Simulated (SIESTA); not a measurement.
# Cl: 7 runs along one coordinate

System: Cl (Cmce, 4 atoms in the cell).
Method: Kohn-Sham DFT of a periodic cell, PBEsol, PseudoDojo 0.4 standard, converted to PSML, no spin polarisation (SIESTA 5.4.2).

The 7 runs differ only in the geometry, by an even scaling of the cell at fixed fractional positions. The structure derives from an entry of the Crystallography Open Database.

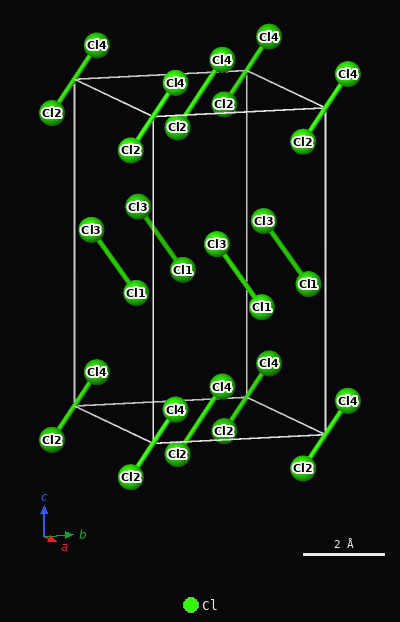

Figure 1. The structure of run 4 (ball-and-stick view of the cell 2 times as large as that of the calculation, set on its symmetry axes, seen slightly off an axis; atoms are numbered from 1 in the order of the input). An atom can appear more than once, as a periodic image.

## Input of run 4
```
SystemName                      Cl
SystemLabel                     Cl
NumberOfSpecies                 1
NumberOfAtoms                   4
%block ChemicalSpeciesLabel
  1  17 Cl
%endblock ChemicalSpeciesLabel

LatticeConstant                 1.0 Ang
%block LatticeVectors
     3.1450000000    -2.2500000000     0.0000000000
     3.1450000000     2.2500000000     0.0000000000
     0.0000000000     0.0000000000     8.2100000000
%endblock LatticeVectors
AtomicCoordinatesFormat         Fractional
%block AtomicCoordinatesAndAtomicSpecies
     0.3700000000     0.6300000000     0.4000000000  1  Cl
     0.1300000000     0.8700000000     0.9000000000  1  Cl
     0.6300000000     0.3700000000     0.6000000000  1  Cl
     0.8700000000     0.1300000000     0.1000000000  1  Cl
%endblock AtomicCoordinatesAndAtomicSpecies

%block kgrid.MonkhorstPack
    7   0   0  0.0
    0   7   0  0.0
    0   0   4  0.0
%endblock kgrid.MonkhorstPack
XC.Functional                   GGA
XC.Authors                      PBEsol
PAO.BasisSize                   DZP
PAO.EnergyShift                 0.003 Ry
Mesh.Cutoff                     800 Ry
OccupationFunction              FD
ElectronicTemperature           0.05 eV
MaxSCFIterations                120
SCF.MustConverge                false
SCF.Mixer.Method                Pulay
SCF.Mixer.Weight                0.25
SCF.Mixer.History               8
SCF.DM.Tolerance                5.0e-05
SCF.H.Tolerance                 1.0e-03 eV
WriteForces                     true
Charge.Mulliken                 end
```

Command:
```bash
siesta Cl.fdf > Cl.out 2>&1
```

Run 3 differs from it as follows:
```diff
-     3.1450000000    -2.2500000000     0.0000000000
-     3.1450000000     2.2500000000     0.0000000000
-     0.0000000000     0.0000000000     8.2100000000
+     3.1238919815    -2.2348988739     0.0000000000
+     3.1238919815     2.2348988739     0.0000000000
+     0.0000000000     0.0000000000     8.1548976686
```

## Results, with one run withheld

| run | volume per atom (Å³) | free energy per atom, from the lowest run given (meV) | pressure (GPa) | gap on the mesh (eV) |
| --- | --- | --- | --- | --- |
| 1 | 27.305 | 2.76 | 1.14 | 2.64 |
| 2 | 27.886 | 0.00 | 0.41 | 2.56 |
| 3 | 28.467 | ? | ? | ? |
| 4 | 29.048 | 1.70 | −0.82 | 2.40 |
| 5 | 29.629 | 5.65 | −1.34 | 2.33 |
| 6 | 30.210 | 11.37 | −1.81 | 2.26 |
| 7 | 30.791 | 18.69 | −2.22 | 2.19 |

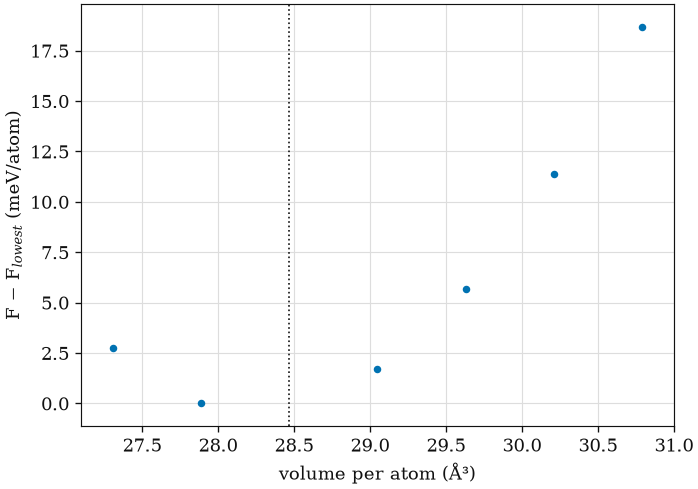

Figure 2. Free energy per atom of the runs given; the dotted line marks run 3.

Fit the runs given and predict run 3.

A cubic polynomial in V^(−2/3) (the Birch–Murnaghan form), fitted to the 6 runs given, misses them by under 0.01 meV per atom. With x = V^(−2/3) − 0.10570 Å⁻², it reads F = 1.9721 − 2251.9 x + 5.234e+05 x² + 1.2088e+06 x³ (meV per atom). At run 3 it gives −0.26 meV per atom, and the run itself gives −0.27. The slope of the fit gives a pressure −dF/dV of −0.25 GPa there, and the run prints −0.24 GPa. The fit has its minimum at 28.240 Å³ per atom, where V d²F/dV² gives 31.1 GPa. Cell shape and fractional positions are held, so this is the stiffness under even scaling; the relaxed bulk modulus wasn't computed and can be far lower in a crystal of layers, chains or molecules like this one. The gap on the mesh goes, without turning, from 2.64 eV in run 1 to 2.19 eV in run 7; run 3 has 2.48 eV. These are gaps of this functional on this mesh, which can miss the band edges; they aren't the measured gap.

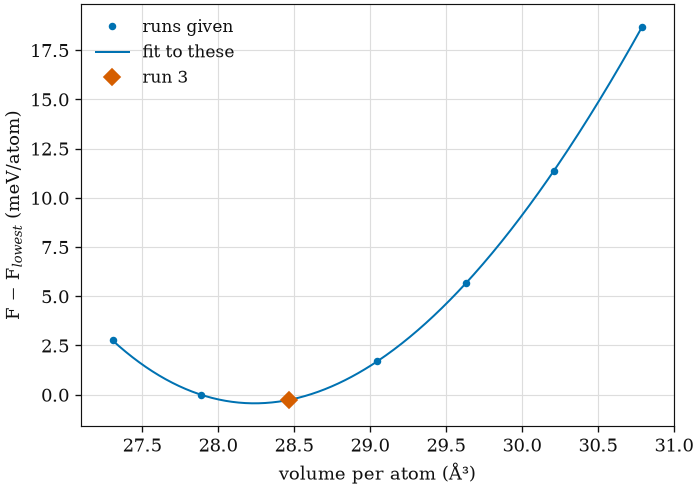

Figure 3. The fit and the withheld run.

## Some lines of the output (run 3)
```
[...]
outcell: Cell volume (Ang**3)        :    113.8682
stepf: Fermi-Dirac step function
siesta: Etot    =     -1779.064920
siesta: FreeEng =     -1779.064920
        iscf     Eharris(eV)        E_KS(eV)     FreeEng(eV)     dDmax    Ef(eV) dHmax(eV)
siesta: E_KS(eV) =            -1779.3461
siesta: E_KS - E_eggbox =     -1779.3461
siesta: Etot    =     -1779.346054
siesta: FreeEng =     -1779.346054
siesta:         Fermi =      -5.268696
siesta: Cell volume =        113.868185 Ang**3
    Orbital volume contribution        =           1.765378 eV
```

Notes: Points of doubt noted for this run: mulliken charges mean little with such far-reaching orbitals. With a small basis of atomic orbitals these values can differ much from converged plane-wave results.

Time and hardware: 7 timed runs behind this (PBEsol single point; inputs of 4 atoms) took 22 to 24 s of wall time each (median 23 s), on one thread of Arm Neoverse V1. The hosts were shared with other jobs, which can slow a run.
